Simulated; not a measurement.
# Fe2O3 (Hematite) (R-3c): band structure with exchange-only PBE

Aim: the band structure of Fe2O3 (Hematite) with exchange-only PBE.

All numbers are computed with an electronic-structure code; they aren't measurements. Logs are shortened: lines on timing, memory, paths and dates and some standing lists are left out, and cuts for length are marked.

### 1 The crystal as given

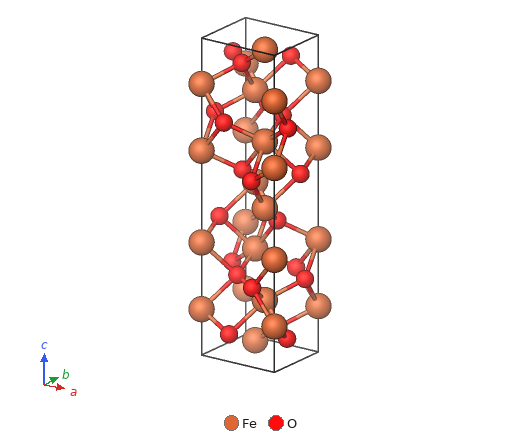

The structure, seen slightly off an axis (iron orange, oxygen red).

### 2 Band structure, exchange-only PBE, collinear spin, ferromagnetic start

Contents of input.yaml:

```yaml
crystal:
  lattice:
    - [2.519, 1.4543453281, 4.5906666667]
    - [-2.519, 1.4543453281, 4.5906666667]
    - [0.0, -2.9086906562, 4.5906666667]
  atoms:
    - { symbol: Fe, position: [0.3553, 0.3553, 0.3553], spin: 3.0 }
    - { symbol: Fe, position: [0.1447, 0.1447, 0.1447], spin: 3.0 }
    - { symbol: Fe, position: [0.6447, 0.6447, 0.6447], spin: 3.0 }
    - { symbol: Fe, position: [0.8553, 0.8553, 0.8553], spin: 3.0 }
    - { symbol: O, position: [0.5559, 0.25, 0.9441] }
    - { symbol: O, position: [0.25, 0.9441, 0.5559] }
    - { symbol: O, position: [0.9441, 0.5559, 0.25] }
    - { symbol: O, position: [0.4441, 0.75, 0.0559] }
    - { symbol: O, position: [0.75, 0.0559, 0.4441] }
    - { symbol: O, position: [0.0559, 0.4441, 0.75] }
hamiltonian:
  xc: { exchange: pbe, correlation: none }
  pseudopotentials: { kind: paw }
magnetization:
  spin_polarized: true
kpoints:
  mp_grid: { grid: [7, 7, 7] }
  band_path:
    path:
      - [[0.0, 0.0, 0.0], [0.5, 0.0, 0.0], [0.5, 0.2335768627, -0.2335768627]]
      - [[0.7664231373, 0.5, 0.2335768627], [0.5, 0.5, 0.5], [0.0, 0.0, 0.0], [0.3667884314, 0.0, -0.3667884314]]
      - [[0.6332115686, 0.3667884314, 0.0], [0.5, 0.5, 0.0], [0.6332115686, 0.6332115686, 0.2335768627], [0.5, 0.5, 0.5]]
      - [[0.5, 0.0, 0.0], [0.7664231373, 0.3667884314, 0.3667884314]]
    npoints: 10
scf:
  occupations: { method: fermi_dirac, width: 0.05 }
  n_extra_bands: 25
output:
  forces: true
  stress: true
  eigenvalues: true
  fatbands: false
```

Potentials or basis: built-in PAW.

Run with:

```bash
> dft run input.yaml --threads 2 --pin off --max-ram 5120MiB --backend cpu --events-out ev --progress --plain --runs-dir out
```

The log of the run:

```text
Warning: RAYON_NUM_THREADS=2 ignored (pool sized by the plan → 2); use --threads N
scf.n_extra_bands = 25 over 50 filled bands (N_el = 100.0): the run solves 75 bands
Engine: dft, aarch64-unknown-linux-gnu
Pseudopotentials: kind: paw
Pseudopotential: Fe, paw, valence charge 16, recommended cutoff 420 eV (normal), Fe.paw
Pseudopotential: O, paw, valence charge 6, recommended cutoff 420 eV (normal), O.paw
Functional definition: unnamed
  exchange = pbe_x
  correlation = 0
Crystal: 10 atoms, lattice volume = 100.907 Å³
Basis set: ecut = 420 eV, 1947 PW (Γ), exchange–correlation on 80×80×80 points (8 copies of the dense FFT grid, shifted against one another)
Bands: 75, of which v1, the nominal top of the filled ones, is band 50 counted from 1 (49 counted from 0)
Symmetry: 12 space group operations
Space group: R-3c (ITA 167), of the structure as read, at distance tolerance 4.7e-5 Å
Magnetic group: BNS 167.103 (UNI 1333), of the structure as read, at distance tolerance 4.7e-5 Å
k-points: 44 of 343
Non-local potential: Fe, projectors of the file, l = 0: 3, l = 1: 2, l = 2: 3, l = 3: 1
Non-local potential: O, projectors of the file, l = 0: 2, l = 1: 2, l = 2: 1
PAW form: soft (Blöchl's): semilocal exchange-correlation on the pseudo side does not see the compensation charge
PAW frozen core: Fe, regenerated for the run's functional, and the local potential with it (the file was generated under x = pbe(κ = 0.804, μ = 0.2195149727645171), c = pbe(β = 0.06672455060314922))
PAW frozen core: O, regenerated for the run's functional, and the local potential with it (the file was generated under x = pbe(κ = 0.804, μ = 0.2195149727645171), c = pbe(β = 0.06672455060314922))
PAW one-centre angular grid: Fe, 590 points (default); XC on 64 Gauss nodes
PAW one-centre angular grid: O, 110 points (default); XC on 64 Gauss nodes
Initial density: superposition of atomic densities (chi_scale 0.1, normalization cell, long waves kept (reshape's long-wave potential 0.00 eV rms))
Starting moments: Σ|m| = 12 μB on 4 of 10 sites
Initial wavefunctions: pseudopotential atomic-orbital guess
Functional: x = pbe(κ = 0.804, μ = 0.2195149727645171), c = none
SCF iter   1: F=—  HF=-21147.480391 eV  |F-HF|=—  |Δ(HF+E_count)|=         —  Δρ=9.74e-2 (↑9.74e-2 ↓3.26e-2)  dr2=7.91e0  dr2_m=2.64e0  M=13.662 μB ∫|m|=13.665 μB  β_m=0.30  ethr=3.10e-3  ⟨swp⟩=5.5  Hψ=23411  notcnv=0  defer=4
Mixer restart at iter 1: flushing history
preconditioner: auto → Kerker (q_TF=auto, 2.724 Å⁻¹)  [metal: Δε(μ)=0.003 eV  Ē_g=13.881 eV  σ=0.050 eV  W_gap=0.02  n_scr=32 (ndim 8)  ℏωp=30.5 eV  f_vac=0.000  D(μ)=13.96/eV (n_scr^D=210)]
spin=Collinear: Kerker preconditioning applied to the charge; magnetization (m = ρ↑ − ρ↓) channel mixes plain (no charge-response kernel on spin).
SCF iter   2: F=—  HF=-21148.316645 eV  |F-HF|=—  |Δ(HF+E_count)|=   8.36e-1  Δρ=7.35e-2 (↑7.35e-2 ↓5.11e-2)  dr2=1.67e0  dr2_m=3.26e0  M=15.173 μB ∫|m|=15.173 μB  β_m=0.61  ethr=3.10e-3  ⟨swp⟩=2.9  Hψ=11808  notcnv=0  defer=1069
[... 11 lines left out ...]
SCF iter  13: F=—  HF=-21148.558324 eV  |F-HF|=—  |Δ(HF+E_count)|=   1.11e-7  Δρ=4.83e-6 (↑3.52e-6 ↓4.83e-6)  dr2=1.66e-8  dr2_m=1.16e-8  M=17.820 μB ∫|m|=17.824 μB  β_m=1.00  ethr=1.34e-10  ⟨swp⟩=2.0  Hψ=9225  notcnv=0  defer=1060
SCF iter  14: F=-21148.558324 eV  HF=-21148.558324 eV  |F-HF|=2.55e-10  |Δ(HF+E_count)|=   7.73e-9  Δρ=7.73e-7 (↑4.75e-7 ↓7.73e-7)  dr2=5.16e-10  dr2_m=2.22e-10  M=17.820 μB ∫|m|=17.823 μB  ethr=1.66e-11  ⟨swp⟩=6.7  Hψ=28157  notcnv=0
SCF 1 converged in 14 iterations: F = -21148.558324 eV  dr2 = 5.16e-10
WARN: an SCF from antiferromagnetic starting moments (-3.82, 3.82, -3.82, 3.82, 0.00, 0.00, 0.00, 0.00, 0.00, 0.00 Bohr magnetons, atom by atom) was not made, by what the run has read of turns of its moments that order reads lower: the deck asks for what bars it, or types moments that do (magnetization.spin_polarized, in the input reference, names some of the keys), or the run goes by scf.lower_state_search: light, the default, which as a rule tries one only behind a close that has lost an order of both signs, or on which an open d or half-filled 4f shell of a PAW file has lost a moment that was set nearer to Hund's than to what is left; or, under a Hubbard U, one that names an f shell that the input leaves bare beside given moments, or a larger moment for a shell of low spin that is given one. standard, with a start from the atoms, tries one behind each close (in a relaxation, ahead of its steps or at their end). To set out from that order, type those moments (crystal.atoms[].spin; where shells were raised to Hund's moment, beside crystal.symmetry.detect: false) under scf.lower_state_search: light. The bands of the close that named these starting moments, or of the one ahead of a search that led to it (under cold or Methfessel-Paxton smearing those of the Gaussian ahead of it) read a cost of -2498.23 meV for the turn to them, carried on from a small turn (-2498.23 by the pairs of d shells alone)
NSCF: frozen V_eff on 94 k-points
SCF converged after 14 iterations
Magnetization: 17.8201 μB (58.9100 up, 41.0900 down)
Absolute magnetization: 17.8235 μB (∫|ρ↑−ρ↓|, with the PAW one-centre terms)
Spin contamination: 0.0967 ħ² per cell (⟨S²⟩ above its minimum at these occupations)
Per-site moments (μB) at R_I (Å): [(3.5377904139810963, 0.802588261669246), (3.537790413981098, 0.8025882616692461), (3.5377904139810967, 0.8025882616692464), (3.537790413981099, 0.8025882616692465), (0.33028811235095856, 0.8025882616692465), (0.33028811235095834, 0.8025882616692464), (0.33028811235095884, 0.8025882616692465), (0.3302881123509587, 0.8025882616692461), (0.3302881123509582, 0.8025882616692461), (0.3302881123509578, 0.802588261669246)]
Free energy (F): -21148.558324 eV
Harris-Foulkes:  -21148.558324 eV  (|F-HF|=2.55e-10)
Internal energy: -21148.476189 eV  (E = F + TS)
E sigma→0 (E₀):  -21148.517257 eV
Entropy (-TS):   -0.082135 eV (-8.214 meV/atom)
Fermi energy:    13.062424 eV
--- Per-component energies (eV) ---
  E_band       = -1150.924511
  E_kinetic    = 2401.132390
  E_local      = -12114.289767  (includes V_loc(G=0)·N_el)
  E_nonlocal   = 1171.313546
  E_hartree    = 4898.445895
  E_xc         = -829.333021
  E_vxc        = -1064.277653  (∫ρ·V_xc dr)
  E_paw        = -6315.594451  (= ΣΔE_a)
  E_vpaw       = -1341.714364  (= ΣTr[D̂ρ^β])
  E_aug_tail   = 0.018945  (compensation charges beyond the density's cutoff)
  E_ewald      = -10360.247639
  E_core_change = 0.077914  (= ΣΔE_core)
  E_smearing   = -0.082135  (= −TS)
  E_closure    = -0.000000  (closes the sum)
  Σ components = -21148.558324   (vs F -21148.558324, Δ=0.00e0)
--- Forces (eV/Å), atoms counted from 1 ---
  atom   1  Fe     0.00000000    -0.00000000    -0.19002169
  atom   2  Fe     0.00000000     0.00000000     0.19002169
  atom   3  Fe    -0.00000000     0.00000000     0.19002169
  atom   4  Fe    -0.00000000    -0.00000000    -0.19002169
  atom   5  O      0.07245129     0.12548931    -0.00000000
  atom   6  O      0.07245129    -0.12548931     0.00000000
  atom   7  O     -0.14490257     0.00000000     0.00000000
  atom   8  O     -0.07245129    -0.12548931     0.00000000
  atom   9  O     -0.07245129     0.12548931    -0.00000000
  atom  10  O      0.14490257    -0.00000000     0.00000000
  max |Σ_I F_I| component: 8.33e-17 eV/Å
--- Stress (GPa, compression-positive) ---
       27.823154      -0.000000       0.000000
        0.000000      27.823154      -0.000000
        0.000000      -0.000000      24.495994
  P = ⅓ Tr σ = 26.7141 GPa (267.141 kbar)
--- Band table (eV; the first three rows and the last of 88) ---
  k-point 0 ↑: bands = ["-77.7737", "-77.7712", "-77.7697", "-77.7675", "-43.8584", "-43.8584", "-43.8563", "-43.8563", "-43.8363", "-43.8363", "-43.8319", "-43.8319", "-43.7833", "-43.7769", "-43.7548", "-43.7541", "-6.9116", "-5.3842", "-5.3211", "-5.3211", "-5.2847", "-5.2847", "5.2961", "6.1066", "6.1066", "6.1340", "6.1340", "6.3960", "6.8503", "6.8503", "7.0279", "7.0279", "7.1313", "8.1555", "8.1555", "8.2687", "8.5697", "8.7832", "8.7832", "8.8530", "8.8530", "9.0182", "9.2830", "9.2830", "9.3893", "9.3893", "9.4202", "9.4444", "10.2425", "10.8993", "10.8993", "11.4791", "11.6203", "11.6203", "12.0632", "12.0632", "12.8844", "12.8844", "13.4583", "13.4583", "16.9774", "20.9520", "23.0121", "23.2153", "24.2721", "24.2820", "24.2820", "24.8511", "24.8511", "24.9266", "25.3325", "25.5532", "25.5532", "26.8162", "26.8162"]
  k-point 1 ↑: bands = ["-77.7735", "-77.7711", "-77.7698", "-77.7678", "-43.8585", "-43.8581", "-43.8567", "-43.8553", "-43.8361", "-43.8358", "-43.8337", "-43.8318", "-43.7827", "-43.7770", "-43.7549", "-43.7543", "-6.8349", "-5.4290", "-5.3437", "-5.3337", "-5.3043", "-5.2856", "5.3549", "6.0596", "6.0826", "6.1996", "6.2152", "6.2277", "6.8125", "6.9117", "6.9213", "7.1139", "7.2078", "7.8564", "8.0826", "8.4618", "8.4997", "8.7835", "8.8333", "8.8662", "8.9305", "9.1545", "9.1987", "9.2400", "9.3802", "9.4056", "9.5653", "9.7219", "10.2160", "10.8225", "10.8268", "11.3102", "11.5566", "11.6228", "12.1147", "12.1710", "12.8589", "12.8768", "13.3016", "13.3477", "17.3803", "21.2648", "22.7255", "22.8239", "23.5329", "23.7532", "24.6247", "24.7078", "25.2317", "25.4117", "25.6455", "25.7413", "25.7829", "27.0047", "27.1386"]
  k-point 2 ↑: bands = ["-77.7729", "-77.7709", "-77.7700", "-77.7683", "-43.8586", "-43.8585", "-43.8567", "-43.8518", "-43.8384", "-43.8365", "-43.8343", "-43.8317", "-43.7812", "-43.7774", "-43.7552", "-43.7546", "-6.6179", "-5.6303", "-5.3593", "-5.3586", "-5.3263", "-5.2935", "5.4708", "5.9552", "6.1048", "6.1695", "6.2149", "6.3523", "6.7845", "6.8261", "6.8293", "7.1756", "7.4695", "7.6006", "7.9887", "8.1925", "8.6319", "8.6717", "8.7784", "8.9291", "8.9493", "9.0450", "9.2661", "9.3890", "9.5303", "9.6052", "9.9443", "10.0482", "10.1988", "10.4644", "10.6491", "11.1017", "11.6578", "11.6602", "12.2343", "12.3471", "12.7492", "12.8143", "12.9973", "13.0495", "18.3672", "21.8215", "22.1035", "22.1898", "22.7100", "23.4864", "24.6435", "24.9805", "25.0605", "25.4010", "25.7645", "26.7383", "26.7437", "27.2819", "27.9033"]
  k-point 43 ↓: bands = ["-72.7679", "-72.7677", "-72.7634", "-72.7632", "-38.9758", "-38.9742", "-38.9694", "-38.9679", "-38.9442", "-38.9428", "-38.9406", "-38.9383", "-38.9048", "-38.9039", "-38.8788", "-38.8786", "-5.5293", "-5.4237", "-4.6589", "-4.6139", "-4.5605", "-4.5299", "7.2074", "7.2880", "7.5892", "7.6965", "8.0451", "8.1311", "8.1639", "8.3265", "8.5729", "8.6514", "8.8202", "8.8961", "9.9597", "10.0658", "10.2580", "10.3822", "10.5490", "10.7263", "13.3369", "13.3680", "13.4287", "13.4292", "13.5916", "13.6230", "13.7355", "13.7625", "13.8861", "13.9683", "14.0894", "14.1755", "15.0189", "15.1110", "15.2946", "15.4114", "15.6797", "15.8409", "16.0658", "16.1301", "20.6500", "20.9305", "24.1724", "24.4318", "24.7295", "25.1959", "25.3558", "25.9037", "26.1250", "26.3331", "27.4874", "27.8459", "27.8890", "28.2775", "28.3290"]
```

It took 74 s on 2 threads of Arm Neoverse V1, shared host; peak memory 0.83 GiB.

What came out:

| Item | Value |
| --- | --- |
| Free energy | -21148.5583 eV |
| Pressure | 26.7 GPa |
| Largest force | 0.190 eV/Å |
| Band gap on the k mesh | none (metal or under the smearing width) |
| Net moment | 17.82 μB per cell |
| Absolute moment | 17.82 μB per cell |
| Site moments | Fe +3.54; O +0.33 μB |

Forces on the atoms (eV/Å):
```
Fe   0.000  0.000 -0.190
Fe   0.000  0.000  0.190
Fe   0.000  0.000  0.190
Fe   0.000  0.000 -0.190
O    0.072  0.125  0.000
O    0.072 -0.125  0.000
O   -0.145  0.000  0.000
O   -0.072 -0.125  0.000
O   -0.072  0.125  0.000
O    0.145  0.000  0.000
```

Levels at the corners of the path, in eV from the Fermi level:
Spin up:
```
point  band 55  band 56  band 57  band 58  band 59  band 60  band 61  band 62  band 63  band 64
    Γ    -1.00    -1.00    -0.18    -0.18     0.40     0.40     3.91     7.89     9.95    10.15
    L    -0.77    -0.77    -0.62    -0.62    -0.18    -0.18     7.15     7.15     8.73     8.73
   B1    -0.96    -0.96    -0.26    -0.26     0.03     0.03     7.98     7.98     8.21     8.21
    B    -0.96    -0.96    -0.26    -0.26     0.03     0.03     7.98     7.98     8.21     8.21
    Z    -1.30    -1.30    -0.08    -0.08    -0.08    -0.08     6.48     6.48    10.52    10.52
    Γ    -1.00    -1.00    -0.18    -0.18     0.40     0.40     3.91     7.89     9.95    10.15
    X    -1.23    -0.58    -0.51    -0.15    -0.03     0.14     7.77     7.85     7.87     9.27
    Q    -1.23    -0.58    -0.51    -0.15    -0.03     0.14     7.77     7.85     7.87     9.27
    F    -1.36    -1.07    -0.42    -0.05     0.03     0.15     7.63     7.78     8.94     9.02
   P1    -1.26    -0.83    -0.40    -0.34    -0.09     0.14     7.86     7.90     8.09     8.88
    Z    -1.30    -1.30    -0.08    -0.08    -0.08    -0.08     6.48     6.48    10.52    10.52
    L    -0.77    -0.77    -0.62    -0.62    -0.18    -0.18     7.15     7.15     8.73     8.73
    P    -1.26    -0.83    -0.40    -0.34    -0.09     0.14     7.86     7.90     8.09     8.88
```
Spin down:
```tsv
point	band 39	band 40	band 41	band 42	band 43	band 44
Γ	-2.05	-2.03	0.06	0.10	0.10	0.44
L	-2.07	-2.07	-0.12	-0.12	0.57	0.57
B1	-2.26	-2.26	-0.08	-0.08	0.31	0.31
B	-2.26	-2.26	-0.08	-0.08	0.31	0.31
Z	-2.56	-2.56	0.37	0.37	0.37	0.37
Γ	-2.05	-2.03	0.06	0.10	0.10	0.44
X	-2.48	-2.09	-0.19	-0.09	0.32	0.33
Q	-2.48	-2.09	-0.19	-0.09	0.32	0.33
F	-2.59	-2.17	-0.04	0.00	0.17	0.23
P1	-2.65	-2.17	-0.02	0.07	0.14	0.37
Z	-2.56	-2.56	0.37	0.37	0.37	0.37
L	-2.07	-2.07	-0.12	-0.12	0.57	0.57
P	-2.65	-2.17	-0.02	0.07	0.14	0.37
```

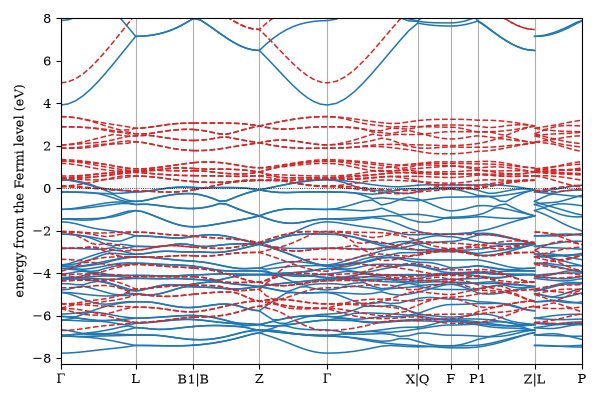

Bands along the path; spin up solid blue, spin down dashed red. Deeper bands lie below the picture.

Caveat: the magnetic or orbital state may not be the lowest; so large a pressure means that the cell lies far from this level's equilibrium, or that cutoff or potentials fall short; the pressure holds a Pulay correction of +0.8 GPa for the finite cutoff; semilocal functionals often make such compounds metallic where correlation or magnetic order opens a gap, which also shifts bond lengths; only a ferromagnetic start was run, and an antiferromagnetic order may lie lower in energy.
